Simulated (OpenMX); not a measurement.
# Energy of Nb$_{3}$Au along an even scaling of the cell

System: Nb$_{3}$Au (Pm-3n, 8 atoms in the cell).
Method: Kohn-Sham DFT of a periodic cell, LDA, OpenMX 2013 LDA set, no spin polarisation (OpenMX 3.8.5).

The 7 runs differ only in the geometry, by an even scaling of the cell at fixed fractional positions. The structure derives from an entry of the Crystallography Open Database.

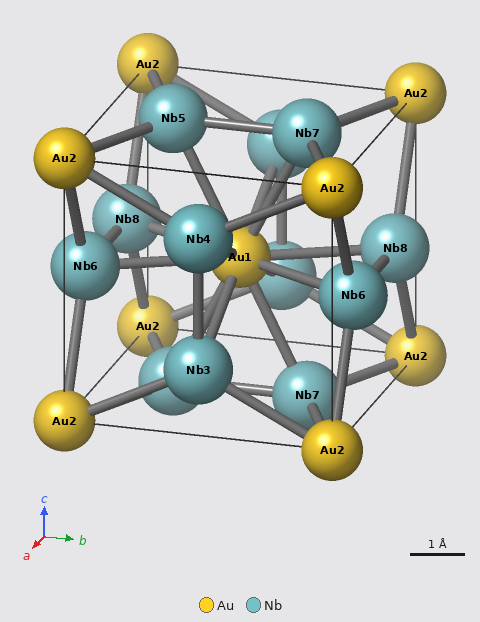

Figure 1. The structure of run 4 (ball-and-stick view of the cell of the calculation, seen at an oblique angle; atoms are numbered from 1 in the order of the input). An atom can appear more than once, as a periodic image.

### Input of run 4
```
System.CurrrentDirectory             ./
System.Name                          Nb3Au
DATA.PATH                            ./DFT_DATA13
level.of.stdout                      1
level.of.fileout                     0
Species.Number                       2
<Definition.of.Atomic.Species
  Au  Au7.0-s3p2d2f1         Au_CA13
  Nb  Nb7.0-s3p2d2           Nb_CA13
Definition.of.Atomic.Species>

Atoms.Number                         8
Atoms.SpeciesAndCoordinates.Unit     FRAC
<Atoms.SpeciesAndCoordinates
    1  Au    0.5000000000    0.5000000000    0.5000000000   8.500  8.500
    2  Au    0.0000000000    0.0000000000    0.0000000000   8.500  8.500
    3  Nb    0.0000000000    0.5000000000    0.2500000000   6.500  6.500
    4  Nb    0.0000000000    0.5000000000    0.7500000000   6.500  6.500
    5  Nb    0.5000000000    0.2500000000    0.0000000000   6.500  6.500
    6  Nb    0.7500000000    0.0000000000    0.5000000000   6.500  6.500
    7  Nb    0.5000000000    0.7500000000    0.0000000000   6.500  6.500
    8  Nb    0.2500000000    0.0000000000    0.5000000000   6.500  6.500
Atoms.SpeciesAndCoordinates>

Atoms.UnitVectors.Unit               Ang
<Atoms.UnitVectors
     5.2150000000    0.0000000000    0.0000000000
     0.0000000000    5.2150000000    0.0000000000
     0.0000000000    0.0000000000    5.2150000000
Atoms.UnitVectors>

scf.XcType                           LDA
scf.SpinPolarization                 off
scf.ElectronicTemperature            580.226
scf.energycutoff                     400.0
scf.maxIter                          100
scf.EigenvalueSolver                 band
scf.Kgrid                            5 5 5
scf.Mixing.Type                      rmm-diisk
scf.Init.Mixing.Weight               0.05
scf.Min.Mixing.Weight                0.001
scf.Max.Mixing.Weight                0.3
scf.Mixing.History                   25
scf.Mixing.StartPulay                8
scf.criterion                        1.0e-8
scf.stress.tensor                    on
MD.Type                              nomd
Band.dispersion                      on
Band.Nkpath                          6
<Band.kpath
   11   0.000000  0.000000  0.000000    0.000000  0.500000  0.000000  G X
   11   0.000000  0.500000  0.000000    0.500000  0.500000  0.000000  X M
   15   0.500000  0.500000  0.000000    0.000000  0.000000  0.000000  M G
   18   0.000000  0.000000  0.000000    0.500000  0.500000  0.500000  G R
   15   0.500000  0.500000  0.500000    0.000000  0.500000  0.000000  R X
   11   0.500000  0.500000  0.000000    0.500000  0.500000  0.500000  M R
Band.kpath>
```

Command:
```bash
openmx Nb3Au.dat -nt 1 > Nb3Au.std
```

Run 6 has the same physical settings and fractional positions; its lattice vectors (Å) are:
```
   5.283626    0.000000    0.000000
   0.000000    5.283626    0.000000
   0.000000    0.000000    5.283626
```

### Results, with one run withheld

```csv
run,volume per atom (Å³),"free energy per atom, from the lowest run given (meV)"
1,16.665,17.90
2,17.019,3.46
3,17.374,0.00
4,17.729,6.41
5,18.083,21.53
6,18.438,?
7,18.792,74.47
```

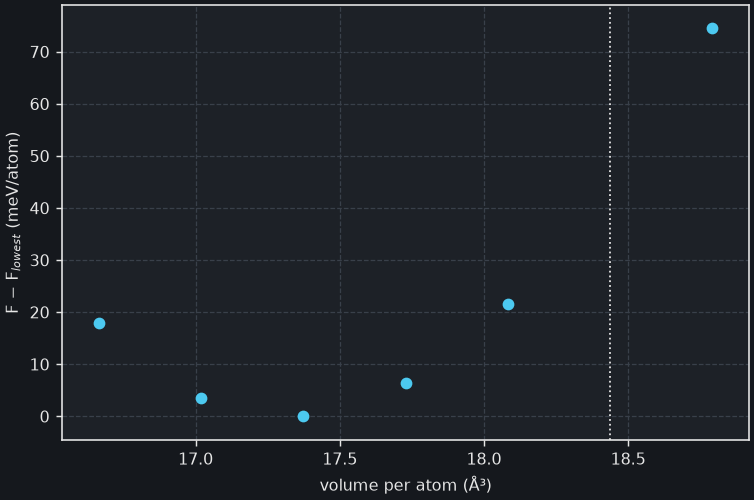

Figure 2. Free energy per atom of the runs given; the dotted line marks run 6.

What should run 6 give?

A cubic polynomial in V^(−2/3) (the Birch–Murnaghan form), fitted to the 6 runs given, misses them by at most 0.01 meV per atom. With x = V^(−2/3) − 0.14786 Å⁻², it reads F = 2.7585 − 3718.7 x + 1.1918e+06 x² + 2.2657e+06 x³ (meV per atom). At run 6 it gives 44.55 meV per atom, and the run itself gives 44.50. The fit has its minimum at 17.315 Å³ per atom, where V d²F/dV² gives 221 GPa: the bulk modulus at this level, since symmetry fixes the shape and the positions.

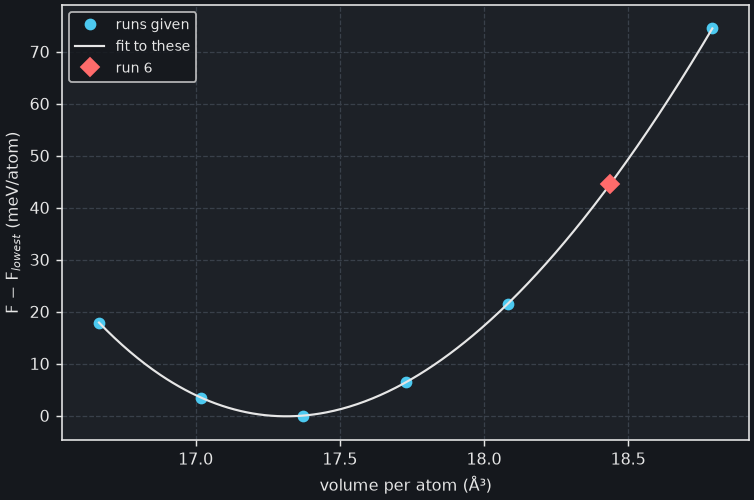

Figure 3. The fit and the withheld run.

### Some lines of the output (run 6)
```
[...]
  Cell_Volume =    995.388880442523 (Bohr^3)
        Total energy (Hartree) at MD = 1
   kloop=0
   kloop=1
   kloop=62
```

Notes: Spin–orbit coupling is left out, which matters for Au. With a small basis of atomic orbitals these values can differ much from converged plane-wave results.

Wall-clock times with 8 atoms in the input: LDA single point (6 runs), 6.7 to 8.7 min each; LDA band structure, 9.1 min. They ran on one thread of Arm Neoverse V1. The times give a sense of scale, and aren't a controlled comparison. The hosts were shared, so the times are rough.
